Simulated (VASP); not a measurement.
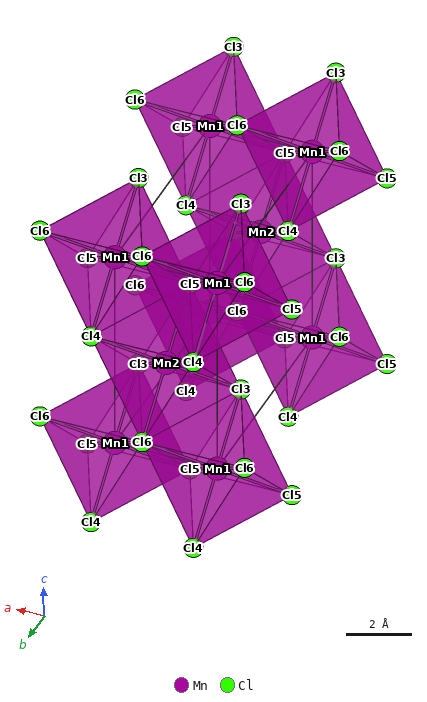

Fig. 1: The structure (polyhedral view of the reduced cell, seen at an oblique angle; polyhedra are completed across the faces of the cell; atoms are numbered from 1 in the order of the input).

## MnCl₂: one change and its effect

System: MnCl₂ (R-3m, 6 atoms in the cell).
Method of run 1: Kohn-Sham DFT of a periodic cell, PBEsol, DFT+U, VASP PAW PBE potentials, recommended, spin-polarised (VASP 6.6.1).

The structure derives from an entry of the Crystallography Open Database. 

INCAR, run 1:
```
SYSTEM = MnCl2
PREC     = Accurate       ! precision mode
ENCUT    = 520            ! plane-wave cutoff, eV
EDIFF    = 1E-6           ! SCF threshold, eV
ISMEAR   = 0              ! smearing method
SIGMA    = 0.05           ! smearing width, eV
LREAL    = .FALSE.        ! projectors in reciprocal space
LASPH    = .TRUE.         ! aspherical terms in the spheres
NELM     = 150            ! most SCF steps
ALGO     = Fast           ! electronic algorithm
ISIF     = 2              ! what is computed and relaxed
LWAVE    = .FALSE.        ! write WAVECAR
LCHARG   = .FALSE.        ! write CHGCAR
ISPIN    = 2              ! spin polarisation
MAGMOM   = 4 -4 0 0 0 0   ! initial moments
LORBIT   = 11             ! projections on sites
LMAXMIX  = 4              ! l up to which the mixer works
LDAU     = .TRUE.         ! DFT+U
LDAUTYPE = 2            
LDAUL    = 2 -1           ! shell
LDAUU    = 4 0            ! U, eV
LDAUJ    = 0 0          
LDAUPRINT= 1            
GGA      = PS             ! functional
NBANDS   = 40             ! bands
```

KPOINTS, run 1:
```
regular mesh
0
G
  5 5 5
  0 0 0
```

POSCAR, run 1:
```
MnCl2
1.0
    1.8430003400      1.0640567400      5.8233308300
   -1.8430003400     -1.0640567500     11.6466616600
    0.0000000000     -4.2562269800     11.6466616600
Mn Cl
2 4
Direct
    0.0000000000      0.0000000000      0.0000000000
    0.0000000000      0.0000000000      0.5000000000
    0.2500000000      0.2500000000      0.0000000000
    0.7500000000      0.7500000000      0.0000000000
    0.2500000000      0.2500000000      0.5000000000
    0.7500000000      0.7500000000      0.5000000000
```

Launched with:
```bash
cat potpaw_PBE.64/Mn_pv/POTCAR potpaw_PBE.64/Cl/POTCAR > POTCAR
mpirun -np 1 vasp_std > vasp.out
```

Hardware: 1 thread of Intel Xeon (Sapphire Rapids), 256 GiB of memory available, shared host.

OSZICAR and lines of OUTCAR (run 1):
```
N       E                     dE             d eps       ncg     rms          rms(c)
DAV:   1     0.546308272022E+03    0.54631E+03   -0.27784E+04  6864   0.132E+03
DAV:   2     0.243071260606E+02   -0.52200E+03   -0.49311E+03  6704   0.357E+02
DAV:   3    -0.281347650653E+02   -0.52442E+02   -0.51795E+02  7392   0.117E+02
DAV:   4    -0.294820532553E+02   -0.13473E+01   -0.13447E+01  7552   0.202E+01
DAV:   5    -0.295066312447E+02   -0.24578E-01   -0.24574E-01  7688   0.303E+00    0.162E+01
RMM:   6    -0.303827737994E+02   -0.87614E+00   -0.14740E+01  6946   0.184E+01    0.160E+01
RMM:   7    -0.312712756058E+02   -0.88850E+00   -0.12771E+00  7274   0.525E+00    0.950E+00
RMM:   8    -0.313127550668E+02   -0.41479E-01   -0.33822E-01  8011   0.275E+00    0.591E+00
RMM:   9    -0.313088734456E+02    0.38816E-02   -0.84747E-02  7830   0.182E+00    0.106E+00
RMM:  10    -0.313335125205E+02   -0.24639E-01   -0.29322E-02  8100   0.111E+00    0.435E-01
RMM:  11    -0.313391153877E+02   -0.56029E-02   -0.69044E-03  7902   0.496E-01    0.118E-01
RMM:  12    -0.313393825377E+02   -0.26715E-03   -0.16453E-03  8663   0.243E-01    0.999E-02
RMM:  13    -0.313395110212E+02   -0.12848E-03   -0.52645E-04  7488   0.137E-01    0.262E-02
RMM:  14    -0.313395228798E+02   -0.11859E-04   -0.12775E-04  8687   0.686E-02    0.226E-02
RMM:  15    -0.313395282930E+02   -0.54133E-05   -0.33696E-05  7336   0.293E-02    0.703E-03
RMM:  16    -0.313395291667E+02   -0.87370E-06   -0.70078E-06  6685   0.143E-02
   1 F= -.31339529E+02 E0= -.31339529E+02  d E =-.286366E-13  mag=    -0.0000
[... from OUTCAR:]
  free energy    TOTEN  =       -31.33952917 eV
  energy without entropy =      -31.33952917  energy(sigma->0) =      -31.33952917
 E-fermi :   1.7437     XC(G=0):  -9.1810     alpha+bet : -8.5017
  free  energy   TOTEN  =       -31.3395291667 eV
  energy  without entropy=      -31.3395291667  energy(sigma->0) =      -31.33952917
```

For run 2 the input was changed thus:
```diff
-MAGMOM   = 4 -4 0 0 0 0   ! initial moments
+MAGMOM   = 4 4 0 0 0 0    ! initial moments
```

Predict how the results change.

With the same functional and potentials, run 2 lies 0.45 meV per atom higher. The gap on the mesh goes from 4.05 to 3.63 eV. The net moment of the cell goes from 0.00 to 10.00 μB. The number of SCF iterations is the same.

OSZICAR and lines of OUTCAR (run 2):
```
N       E                     dE             d eps       ncg     rms          rms(c)
DAV:   1     0.545652242961E+03    0.54565E+03   -0.27821E+04  6856   0.133E+03
DAV:   2     0.226319032780E+02   -0.52302E+03   -0.48989E+03  6824   0.356E+02
DAV:   3    -0.281727366565E+02   -0.50805E+02   -0.50184E+02  7344   0.115E+02
DAV:   4    -0.294190052234E+02   -0.12463E+01   -0.12435E+01  7440   0.193E+01
DAV:   5    -0.294425244479E+02   -0.23519E-01   -0.23515E-01  7520   0.294E+00    0.167E+01
RMM:   6    -0.303367467754E+02   -0.89422E+00   -0.14931E+01  6895   0.175E+01    0.161E+01
RMM:   7    -0.312804048172E+02   -0.94366E+00   -0.12936E+00  7184   0.508E+00    0.927E+00
RMM:   8    -0.313156082121E+02   -0.35203E-01   -0.33533E-01  7576   0.253E+00    0.596E+00
RMM:   9    -0.313061926324E+02    0.94156E-02   -0.81459E-02  7605   0.178E+00    0.876E-01
RMM:  10    -0.313316507700E+02   -0.25458E-01   -0.26671E-02  8195   0.102E+00    0.455E-01
RMM:  11    -0.313366609069E+02   -0.50101E-02   -0.57900E-03  7991   0.433E-01    0.116E-01
RMM:  12    -0.313367564262E+02   -0.95519E-04   -0.12387E-03  8266   0.204E-01    0.935E-02
RMM:  13    -0.313368080965E+02   -0.51670E-04   -0.38597E-04  7536   0.112E-01    0.295E-02
RMM:  14    -0.313368174816E+02   -0.93851E-05   -0.92500E-05  8513   0.567E-02    0.222E-02
RMM:  15    -0.313368228772E+02   -0.53956E-05   -0.26797E-05  7247   0.263E-02    0.685E-03
RMM:  16    -0.313368238055E+02   -0.92830E-06   -0.53873E-06  6290   0.129E-02
   1 F= -.31336824E+02 E0= -.31336824E+02  d E =-.395695E-15  mag=    10.0000
[... from OUTCAR:]
  free energy    TOTEN  =       -31.33682381 eV
  energy without entropy =      -31.33682381  energy(sigma->0) =      -31.33682381
 E-fermi :   1.8343     XC(G=0):  -9.1806     alpha+bet : -8.5017
  free  energy   TOTEN  =       -31.3368238055 eV
  energy  without entropy=      -31.3368238055  energy(sigma->0) =      -31.33682381
```

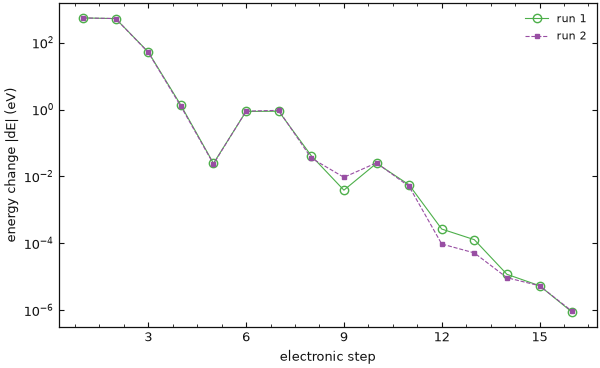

Fig. 2: Convergence of the two runs: energy change |dE| against the electronic step. Run 1 takes 16 steps in all, and run 2 takes 16.

The two runs side by side:

```csv
quantity,run 1,run 2
outcome,converged,converged
free energy per atom (eV),−5.2233,−5.2228
gap on the mesh (eV),4.05,3.63
net moment of the cell (μB),0.00,10.00
pressure (GPa),−1.88,−1.81
largest force (eV/Å),0.513,0.522
SCF iterations,16,16
irreducible k-points,39,39
plane waves at Γ,3709,3709
```

Time and hardware: of two timed runs behind this (PBEsol+U single point; inputs of 6 atoms), the shorter needed 40 min of wall time and the longer 50 min, on one MPI rank of Intel Xeon Platinum 8488C (Sapphire Rapids). The machines were shared with other jobs.
